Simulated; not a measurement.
**Geometry relaxation of TiO₂ (part 2 of 2)**

TiO₂ (12 atoms in the cell); DFT r2SCAN, scalar-relativistic, plane waves, PAW, no spin polarisation; cutoff 500 eV, 6×6×6 k-mesh, Gaussian smearing of 0.02 eV. The structure derives from a Materials Project entry.

Geometry of the input (Å; fractional positions):
```
4.8127  0.0000  0.0000
0.0000  4.8719  0.0000
-0.8629  0.0000  4.9666
Ti 0.2774  0.4472  0.7131
Ti 0.7226  0.9472  0.7869
Ti 0.7226  0.5528  0.2869
Ti 0.2774  0.0528  0.2131
O  0.4454  0.7424  0.9668
O  0.5546  0.2424  0.5332
O  0.5546  0.2576  0.0332
O  0.4454  0.7576  0.4668
O  0.0638  0.3230  0.3516
O  0.9362  0.8230  0.1484
O  0.9362  0.6770  0.6484
O  0.0638  0.1770  0.8516
```

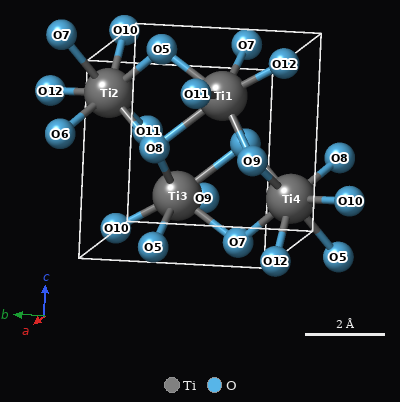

Fig. 1: The geometry at step 3 of the log (ball-and-stick view of the cell of the calculation, seen at an oblique angle; bonded neighbours outside the cell are drawn too; atoms are numbered from 1 in the order of the input).

The program's output, continued
```
relax step   5: F+E_penalty+E_count = -14584.83701904 eV  Δ(F+E_penalty+E_count) = -1.465e-4 eV  max|allowed force component| = 1.211e-2 eV/Å  Δτ_max = 0.0028 Å  P = -0.020 GPa  Ω = 116.099 Å³  energy of the carried Pulay correction = +2.706e-4 eV  (7 SCF iters, dr2 threshold 3.52e-8 eV, accepted)
Crystal: 12 atoms, lattice volume = 116.089 Å³
iter 1 solved again at ethr=1.78e-8 eV; its pass at ethr=3.10e-3 eV (dr2=1.70e-5 eV) is discarded
SCF iter   1: F=—  HF=-14584.837004 eV  |F-HF|=—  |Δ(HF+E_count)|=         —  Δρ=1.62e-4  dr2=1.83e-5  dr2_τ=7.11e-4  ethr=1.78e-8  ⟨swp⟩=2.5  Hψ=21577  notcnv=0
preconditioner: auto → Resta (q_TF=auto, 2.643 Å⁻¹)  ε∞=7.8  [insulator: Δε(μ)=2.698 eV  Ē_g=10.559 eV  σ=0.020 eV  W_gap=1.00  n_scr=30 (ndim 8)  ℏωp=27.6 eV  f_vac=0.025  D(μ)=0.00/eV (n_scr^D=0)  ε∞_Penn≈7.8]
SCF iter   2: F=—  HF=-14584.837045 eV  |F-HF|=—  |Δ(HF+E_count)|=   4.11e-5  Δρ=9.45e-5  dr2=8.03e-6  dr2_τ=5.19e-7  ethr=1.78e-8  ⟨swp⟩=2.1  Hψ=7365  notcnv=0
SCF iter   3: F=—  HF=-14584.837045 eV  |F-HF|=—  |Δ(HF+E_count)|=   4.88e-7  Δρ=3.84e-5  dr2=1.05e-6  dr2_τ=2.72e-7  ethr=8.37e-9  ⟨swp⟩=2.0  Hψ=6940  notcnv=0
SCF iter   4: F=—  HF=-14584.837045 eV  |F-HF|=—  |Δ(HF+E_count)|=   4.92e-7  Δρ=1.91e-5  dr2=2.50e-7  dr2_τ=3.72e-8  ethr=1.09e-9  ⟨swp⟩=2.0  Hψ=7142  notcnv=0
SCF iter   5: F=—  HF=-14584.837045 eV  |F-HF|=—  |Δ(HF+E_count)|=   6.58e-8  Δρ=1.16e-5  dr2=7.29e-8  dr2_τ=8.53e-9  ethr=2.60e-10  ⟨swp⟩=2.0  Hψ=6542  notcnv=0
SCF iter   6: F=—  HF=-14584.837045 eV  |F-HF|=—  |Δ(HF+E_count)|=   6.30e-8  Δρ=8.09e-6  dr2=5.23e-8  dr2_τ=7.37e-9  ethr=7.59e-11  ⟨swp⟩=2.0  Hψ=7363  notcnv=0
SCF iter   7: F=-14584.837045 eV  HF=-14584.837045 eV  |F-HF|=5.00e-10  |Δ(HF+E_count)|=   1.37e-9  Δρ=2.24e-6  dr2=2.45e-9  dr2_τ=2.54e-10  ethr=9.55e-12  ⟨swp⟩=7.7  Hψ=27870  notcnv=0
SCF 6 converged in 7 iterations: F = -14584.837045 eV  dr2 = 2.45e-9
relax step   6: F+E_penalty+E_count = -14584.83704519 eV  Δ(F+E_penalty+E_count) = -2.616e-5 eV  max|allowed force component| = 2.419e-3 eV/Å  Δτ_max = 0.0019 Å  P = +0.006 GPa  Ω = 116.089 Å³  energy of the carried Pulay correction = +2.781e-4 eV  (7 SCF iters, dr2 threshold 9.17e-9 eV, accepted)
Initial wavefunctions: pseudopotential atomic-orbital guess (no wavefunctions were taken with the density)
iter 1 solved again at ethr=1.76e-8 eV; its pass at ethr=3.10e-3 eV (dr2=1.69e-5 eV) is discarded
SCF iter   1: F=—  HF=-14584.836776 eV  |F-HF|=—  |Δ(HF+E_count)|=         —  Δρ=1.16e-5  dr2=1.67e-8  dr2_τ=8.50e-8  ethr=1.76e-8  ⟨swp⟩=3.8  Hψ=30977  notcnv=0
SCF iter   2: F=—  HF=-14584.836776 eV  |F-HF|=—  |Δ(HF+E_count)|=   2.52e-7  Δρ=6.11e-6  dr2=5.01e-9  dr2_τ=5.58e-9  ethr=1.74e-11  ⟨swp⟩=3.0  Hψ=8930  notcnv=0
SCF iter   3: F=—  HF=-14584.836776 eV  |F-HF|=—  |Δ(HF+E_count)|=   8.59e-9  Δρ=1.12e-6  dr2=9.38e-10  dr2_τ=2.14e-10  ethr=5.22e-12  ⟨swp⟩=2.0  Hψ=7360  notcnv=0
SCF iter   4: F=-14584.836776 eV  HF=-14584.836776 eV  |F-HF|=5.46e-12  |Δ(HF+E_count)|=  7.28e-11  Δρ=2.22e-7  dr2=6.38e-11  dr2_τ=9.79e-12  ethr=1.00e-12  ⟨swp⟩=5.2  Hψ=23301  notcnv=0
SCF 7 converged in 4 iterations: F = -14584.836776 eV  dr2 = 6.38e-11
  greatest PAW one-centre occupation: 0.999 electrons in one spin orbital (limit 2), on the Ti atom at site 2 (counted from 0), in its partial waves of l = 0
relax step   7: F+E_penalty+E_count = -14584.83677601 eV  Δ(F+E_penalty+E_count) = +2.692e-4 eV  max|allowed force component| = 2.402e-3 eV/Å  Δτ_max = 0.0000 Å  P = +0.009 GPa  Ω = 116.089 Å³  stress off target by 2.14e-2 GPa  SCF on the basis re-selected at this cell (its energy is not comparable with the rows above)  (4 SCF iters)
basis re-selected at this cell: Δ(F+E_penalty+E_count) = +2.692e-4 eV, ΔP = +0.003 GPa vs the last step (what re-selecting the basis moved, of the pressure what is left beyond the Pulay correction that the steps carried, after the strain that the cell walked since its last selection, with what the two solves' SCF thresholds leave and, on support functions, any second-order correction that the steps lacked; it is no measure of the basis error at this ecutwfc). This SCF's stress stands 2.14e-2 GPa from its target on what of the cell is left free (relax.cell.stress_tol is 5.00e-2 GPa) and its largest allowed force component is 2.40e-3 eV/Å (relax.f_tol is 5.00e-3 eV/Å): within both
SCF converged after 4 iterations
Free energy (F): -14584.836776 eV
Harris-Foulkes:  -14584.836776 eV  (|F-HF|=5.46e-12)
Internal energy: -14584.836776 eV  (E = F + TS)
E sigma→0 (E₀):  -14584.836776 eV
Fermi energy:    11.328464 eV
--- Per-component energies (eV) ---
  E_band       = -756.936311
  E_kinetic    = 2508.263583
  E_local      = -5692.015300  (includes V_loc(G=0)·N_el)
  E_nonlocal   = 386.126011
  E_hartree    = 2168.231003
  E_xc         = -967.920029
  E_vxc        = -1388.752799  (∫ρ·V_xc dr)
  E_paw        = -5495.800286  (= ΣΔE_a)
  E_vpaw       = -997.702649  (= ΣTr[D̂ρ^β])
  E_aug_tail   = 0.008683  (compensation charges beyond the density's cutoff)
  E_vtau       = 90.674128  (kinetic-family band-sum trace: ∫τ·v_τ [+ j·A + Jᵃ·Aᵃ] dr)
  E_ewald      = -7490.461085
  E_core_change = -1.269356  (= ΣΔE_core)
  E_smearing   = -0.000000  (= −TS)
  E_closure    = 0.000000  (closes the sum)
  Σ components = -14584.836776   (vs F -14584.836776, Δ=0.00e0)
--- Forces (eV/Å), atoms counted from 1 ---
  atom   1  Ti    -0.00132252    -0.00240189     0.00008432
  atom   2  Ti     0.00132252    -0.00240189    -0.00008432
  atom   3  Ti     0.00132252     0.00240189    -0.00008432
  atom   4  Ti    -0.00132252     0.00240189     0.00008432
  atom   5  O     -0.00009126     0.00101545     0.00125727
  atom   6  O      0.00009126     0.00101545    -0.00125727
  atom   7  O      0.00009126    -0.00101545    -0.00125727
  atom   8  O     -0.00009126    -0.00101545     0.00125727
  atom   9  O      0.00142126    -0.00095667     0.00023631
  atom  10  O     -0.00142126    -0.00095667    -0.00023631
  atom  11  O     -0.00142126     0.00095667    -0.00023631
  atom  12  O      0.00142126     0.00095667     0.00023631
  max |Σ_I F_I| component: 0.00e0 eV/Å
--- Stress (GPa, compression-positive) ---
       -0.002209       0.000000       0.005156
        0.000000       0.021395       0.000000
        0.005163       0.000000       0.007095
  P = ⅓ Tr σ = 0.0088 GPa (0.088 kbar)
--- Band table (eV; the first three rows and the last of 80) ---
  k-point 0: bands = ["-48.9076", "-48.8711", "-48.8689", "-48.8677", "-24.2820", "-24.2620", "-24.2353", "-24.1601", "-24.0807", "-24.0500", "-24.0359", "-24.0152", "-23.9981", "-23.9899", "-23.9433", "-23.9135", "-9.6429", "-8.0105", "-7.9214", "-7.6465", "-7.5993", "-7.5867", "-7.5710", "-7.3469", "4.1391", "4.1553", "4.8012", "4.8786", "4.9037", "5.1161", "5.7435", "6.3111", "6.3580", "6.4801", "6.6766", "6.9116", "7.4729", "7.7987", "7.8648", "7.9427", "8.1707", "8.6696", "8.6738", "8.8877", "9.2670", "9.3759", "9.9245", "9.9793", "12.8066", "12.9091", "13.2778", "13.3973", "13.5645", "13.6383", "13.9159", "14.1677", "14.2938", "14.5857", "14.9967", "15.0008"]
  k-point 1: bands = ["-48.9051", "-48.8719", "-48.8708", "-48.8676", "-24.2697", "-24.2439", "-24.2327", "-24.1698", "-24.0820", "-24.0621", "-24.0395", "-24.0197", "-23.9907", "-23.9822", "-23.9454", "-23.9307", "-9.5457", "-8.1312", "-7.8910", "-7.6776", "-7.6218", "-7.5696", "-7.5612", "-7.3606", "4.1948", "4.2774", "4.9100", "4.9157", "5.0916", "5.1804", "5.6971", "6.2283", "6.2613", "6.4888", "6.7988", "6.9950", "7.4352", "7.5042", "7.9204", "8.0745", "8.0935", "8.5020", "8.6870", "8.7659", "9.1471", "9.2910", "9.7835", "9.8924", "12.8109", "12.9780", "13.2409", "13.3646", "13.6217", "13.6774", "13.9968", "14.1901", "14.3292", "14.4184", "14.9923", "15.0709"]
  k-point 2: bands = ["-48.8981", "-48.8791", "-48.8701", "-48.8681", "-24.2355", "-24.2248", "-24.2046", "-24.1795", "-24.1256", "-24.0665", "-24.0446", "-24.0105", "-23.9869", "-23.9837", "-23.9600", "-23.9509", "-9.2732", "-8.4610", "-7.8131", "-7.7050", "-7.6391", "-7.5901", "-7.5280", "-7.4152", "4.3731", "4.5938", "4.8829", "5.0014", "5.5420", "5.5425", "5.6782", "5.9480", "6.0189", "6.7068", "6.9722", "7.0335", "7.3318", "7.3852", "7.7127", "7.7332", "8.2371", "8.2855", "8.3679", "8.7592", "8.8777", "9.3326", "9.3831", "9.7274", "12.8728", "13.1209", "13.1670", "13.2716", "13.7195", "13.7497", "14.0811", "14.1646", "14.3521", "14.4479", "15.0071", "15.0902"]
  k-point 79: bands = ["-48.8837", "-48.8837", "-48.8739", "-48.8739", "-24.2575", "-24.2575", "-24.2527", "-24.2527", "-24.0668", "-24.0668", "-23.9816", "-23.9816", "-23.9790", "-23.9790", "-23.9516", "-23.9516", "-8.5246", "-8.5246", "-8.1141", "-8.1141", "-7.6312", "-7.6312", "-7.5314", "-7.5314", "5.2031", "5.2031", "5.2875", "5.2875", "5.5524", "5.5524", "5.9692", "5.9692", "6.6944", "6.6944", "6.8600", "6.8600", "7.2972", "7.2972", "7.4006", "7.4006", "7.9441", "7.9441", "8.5279", "8.5279", "8.7687", "8.7687", "9.0276", "9.0276", "12.9330", "12.9330", "13.2679", "13.2679", "13.6675", "13.6675", "13.7895", "13.7895", "14.2013", "14.2013", "14.4109", "14.4109"]
--- Relaxed structure (6 steps of the walk, 6 accepted, 1 SCFs on fresh bases) ---
  F+E_penalty+E_count = -14584.83677601 eV   max|allowed force component| = 2.402e-3 eV/Å   (the final SCF, on the basis selected at the relaxed cell)
  cell:  # Å, volume = 116.0889 Å³
    - [4.804012475858826, 1.8387094575179866e-19, -0.0016561622455441235]
    - [1.861321179259401e-19, 4.866121308054734, 7.081719192144539e-19]
    - [-0.8630369928272583, 6.889719843533295e-19, 4.9662637556264855]
  atoms:
    - { symbol: Ti, position: [0.2770023645006183, 0.44551264137535423, 0.7145424964950376] }
    - { symbol: Ti, position: [0.7229976354993818, 0.9455126413753543, 0.785457503504962] }
    - { symbol: Ti, position: [0.7229976354993817, 0.5544873586246458, 0.2854575035049621] }
    - { symbol: Ti, position: [0.27700236450061827, 0.05448735862464568, 0.2145424964950378] }
    - { symbol: O, position: [0.44630545979561476, 0.7420254002955244, 0.9633571886310718] }
    - { symbol: O, position: [0.5536945402043852, 0.2420254002955244, 0.5366428113689278] }
    - { symbol: O, position: [0.5536945402043852, 0.25797459970447556, 0.03664281136892791] }
    - { symbol: O, position: [0.44630545979561476, 0.7579745997044757, 0.46335718863107195] }
    - { symbol: O, position: [0.06350401393765279, 0.32231153234148097, 0.35224481439600197] }
    - { symbol: O, position: [0.936495986062347, 0.8223115323414809, 0.14775518560399797] }
    - { symbol: O, position: [0.9364959860623471, 0.677688467658519, 0.647755185603998] }
    - { symbol: O, position: [0.06350401393765277, 0.177688467658519, 0.8522448143960019] }
```

Trajectory as extended XYZ (Å, eV, eV/Å), 7 frames, from step=1 to step=7
```
12
Lattice="4.8127 0.0000 0.0000 0.0000 4.8719 0.0000 -0.8629 0.0000 4.9666" Properties=species:S:1:pos:R:3:forces:R:3 step=1 energy=-14584.83048 pressure_GPa=-1.51
Ti    0.7198    2.1787    3.5419   -0.0765  -0.0858   0.0276
Ti    2.7985    4.6146    3.9080    0.0765  -0.0858  -0.0276
Ti    3.2300    2.6932    1.4247    0.0765   0.0858  -0.0276
Ti    1.1513    0.2573    1.0586   -0.0765   0.0858   0.0276
O     1.3092    3.6167    4.8016    0.0477  -0.0246  -0.0433
O     2.2092    1.1808    2.6483   -0.0477  -0.0246   0.0433
O     2.6406    1.2552    0.1650   -0.0477   0.0246   0.0433
O     1.7406    3.6911    2.3183    0.0477   0.0246  -0.0433
O     0.0039    1.5738    1.7460    0.0552  -0.0332  -0.0240
O     4.3774    4.0097    0.7373   -0.0552  -0.0332   0.0240
O     3.9459    3.2981    3.2206   -0.0552   0.0332   0.0240
O    -0.4276    0.8622    4.2293    0.0552   0.0332  -0.0240
12
Lattice="4.8041 0.0000 -0.0012 0.0000 4.8676 0.0000 -0.8626 0.0000 4.9610" Properties=species:S:1:pos:R:3:forces:R:3 step=2 energy=-14584.83455 pressure_GPa=-0.44
Ti    0.7171    2.1753    3.5378   -0.0255  -0.0565   0.0370
Ti    2.7930    4.6091    3.9025    0.0255  -0.0565  -0.0370
Ti    3.2244    2.6923    1.4220    0.0255   0.0565  -0.0370
Ti    1.1484    0.2585    1.0573   -0.0255   0.0565   0.0370
O     1.3054    3.6130    4.7942    0.0281  -0.0200  -0.0314
O     2.2048    1.1792    2.6461   -0.0281  -0.0200   0.0314
O     2.6361    1.2546    0.1656   -0.0281   0.0200   0.0314
O     1.7367    3.6883    2.3137    0.0281   0.0200  -0.0314
O     0.0046    1.5737    1.7424    0.0265  -0.0198  -0.0229
O     4.3682    4.0075    0.7368   -0.0265  -0.0198   0.0229
O     3.9369    3.2938    3.2173   -0.0265   0.0198   0.0229
O    -0.4267    0.8600    4.2230    0.0265   0.0198  -0.0229
12
Lattice="4.8015 0.0000 -0.0009 0.0000 4.8648 0.0000 -0.8618 0.0000 4.9577" Properties=species:S:1:pos:R:3:forces:R:3 step=3 energy=-14584.83591 pressure_GPa=0.15
Ti    0.7162    2.1717    3.5367    0.0079  -0.0275   0.0329
Ti    2.7925    4.6041    3.8989   -0.0079  -0.0275  -0.0329
Ti    3.2234    2.6931    1.4201   -0.0079   0.0275  -0.0329
Ti    1.1471    0.2607    1.0578    0.0079   0.0275   0.0329
O     1.3059    3.6098    4.7888    0.0167  -0.0046  -0.0203
O     2.2028    1.1775    2.6468   -0.0167  -0.0046   0.0203
O     2.6337    1.2549    0.1679   -0.0167   0.0046   0.0203
O     1.7369    3.6873    2.3100    0.0167   0.0046  -0.0203
O     0.0056    1.5749    1.7396    0.0151  -0.0172  -0.0171
O     4.3649    4.0073    0.7383   -0.0151  -0.0172   0.0171
O     3.9340    3.2898    3.2172   -0.0151   0.0172   0.0171
O    -0.4253    0.8574    4.2184    0.0151   0.0172  -0.0171
12
Lattice="4.8029 0.0000 -0.0028 0.0000 4.8681 0.0000 -0.8640 0.0000 4.9646" Properties=species:S:1:pos:R:3:forces:R:3 step=4 energy=-14584.83687 pressure_GPa=-0.00
Ti    0.7133    2.1689    3.5483   -0.0098  -0.0072  -0.0237
Ti    2.7935    4.6030    3.8957    0.0098  -0.0072   0.0237
Ti    3.2255    2.6992    1.4134    0.0098   0.0072   0.0237
Ti    1.1453    0.2651    1.0660   -0.0098   0.0072  -0.0237
O     1.3102    3.6126    4.7827    0.0018  -0.0103  -0.0023
O     2.1966    1.1785    2.6614   -0.0018  -0.0103   0.0023
O     2.6286    1.2555    0.1791   -0.0018   0.0103   0.0023
O     1.7422    3.6896    2.3004    0.0018   0.0103  -0.0023
O     0.0027    1.5729    1.7468    0.0000  -0.0122  -0.0066
O     4.3681    4.0069    0.7327    0.0000  -0.0122   0.0066
O     3.9361    3.2953    3.2150    0.0000   0.0122   0.0066
O    -0.4293    0.8612    4.2290    0.0000   0.0122  -0.0066
12
Lattice="4.8038 0.0000 -0.0018 0.0000 4.8676 0.0000 -0.8632 0.0000 4.9655" Properties=species:S:1:pos:R:3:forces:R:3 step=5 energy=-14584.83702 pressure_GPa=-0.02
Ti    0.7137    2.1683    3.5475    0.0121   0.0010   0.0030
Ti    2.7953    4.6021    3.8990   -0.0121   0.0010  -0.0030
Ti    3.2269    2.6992    1.4162   -0.0121  -0.0010  -0.0030
Ti    1.1453    0.2654    1.0647    0.0121  -0.0010   0.0030
O     1.3121    3.6117    4.7832    0.0013  -0.0009  -0.0006
O     2.1969    1.1779    2.6632   -0.0013  -0.0009   0.0006
O     2.6285    1.2559    0.1805   -0.0013   0.0009   0.0006
O     1.7437    3.6897    2.3005    0.0013   0.0009  -0.0006
O     0.0019    1.5704    1.7482   -0.0029  -0.0028  -0.0029
O     4.3703    4.0041    0.7328    0.0029  -0.0028   0.0029
O     3.9387    3.2972    3.2155    0.0029   0.0028   0.0029
O    -0.4297    0.8634    4.2309   -0.0029   0.0028  -0.0029
12
Lattice="4.8040 0.0000 -0.0017 0.0000 4.8661 0.0000 -0.8630 0.0000 4.9663" Properties=species:S:1:pos:R:3:forces:R:3 step=6 energy=-14584.83705 pressure_GPa=0.01
Ti    0.7140    2.1679    3.5481   -0.0013  -0.0024   0.0001
Ti    2.7954    4.6010    3.8996    0.0013  -0.0024  -0.0001
Ti    3.2269    2.6982    1.4165    0.0013   0.0024  -0.0001
Ti    1.1456    0.2651    1.0650   -0.0013   0.0024   0.0001
O     1.3126    3.6108    4.7835   -0.0001   0.0010   0.0012
O     2.1968    1.1777    2.6642    0.0001   0.0010  -0.0012
O     2.6283    1.2553    0.1811    0.0001  -0.0010  -0.0012
O     1.7442    3.6884    2.3004   -0.0001  -0.0010   0.0012
O     0.0011    1.5684    1.7492    0.0015  -0.0010   0.0002
O     4.3714    4.0015    0.7322   -0.0015  -0.0010  -0.0002
O     3.9399    3.2977    3.2154   -0.0015   0.0010  -0.0002
O    -0.4304    0.8647    4.2324    0.0015   0.0010   0.0002
12
Lattice="4.8040 0.0000 -0.0017 0.0000 4.8661 0.0000 -0.8630 0.0000 4.9663" Properties=species:S:1:pos:R:3:forces:R:3 step=7 energy=-14584.83678 pressure_GPa=0.01
Ti    0.7140    2.1679    3.5481   -0.0013  -0.0024   0.0001
Ti    2.7954    4.6010    3.8996    0.0013  -0.0024  -0.0001
Ti    3.2269    2.6982    1.4165    0.0013   0.0024  -0.0001
Ti    1.1456    0.2651    1.0650   -0.0013   0.0024   0.0001
O     1.3126    3.6108    4.7835   -0.0001   0.0010   0.0013
O     2.1968    1.1777    2.6642    0.0001   0.0010  -0.0013
O     2.6283    1.2553    0.1811    0.0001  -0.0010  -0.0013
O     1.7442    3.6884    2.3004   -0.0001  -0.0010   0.0013
O     0.0011    1.5684    1.7492    0.0014  -0.0010   0.0002
O     4.3714    4.0015    0.7322   -0.0014  -0.0010  -0.0002
O     3.9399    3.2977    3.2154   -0.0014   0.0010  -0.0002
O    -0.4304    0.8647    4.2324    0.0014   0.0010   0.0002
```

Key numbers

- outcome: converged
- space group (tolerance 0.01 Å): P2₁/c (14)
- electrons treated: 96
- free energy: −14584.8368 eV
- Fermi energy: 11.328 eV
- gap on the k-point mesh: 2.70 eV
- pressure: 0.01 GPa
- final volume: 116.09 Å³
- largest force (length of the vector) at the end: 0.003 eV/Å
- final cell: a = 4.804 Å, b = 4.866 Å, c = 5.041 Å, α = 90.00°, β = 99.88°, γ = 90.00°
- hardware: 2 threads of AMD EPYC (Zen 3), 189 GiB of memory available, shared host
- wall time: 8.5 min (CPU time 17 min)
- peak memory: 0.98 GiB
